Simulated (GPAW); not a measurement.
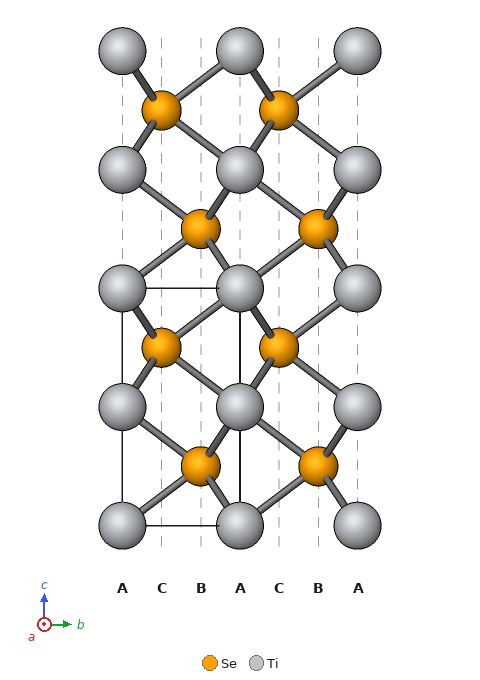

The picture looks along a close-packed row of the hexagonal mesh; c points upwards. The dashed lines mark the three columns A (0, 0), B (1/3, 2/3) and C (2/3, 1/3). The sequence starts with the first layer at or above the cell's origin.

TiSe. Coordinates: an entry of the Crystallography Open Database, as set up for an electronic-structure calculation.

> Read off the stacking sequence over one period.

Ti(A) – Se(B) – Ti(A) – Se(C) (four layers in 6.22 Å).

> How are the Se layers alone stacked?

Se layers alone: BC, the hexagonal close-packed type.

> Which positions between or in the Se layers do the other atoms fill?

Ti: two octahedral sites in each hexagonal cell.

Timing: the PBE single point behind this (4 atoms in its input) took 96 s of wall time on one thread of Arm Neoverse V1. The host was shared with other jobs.
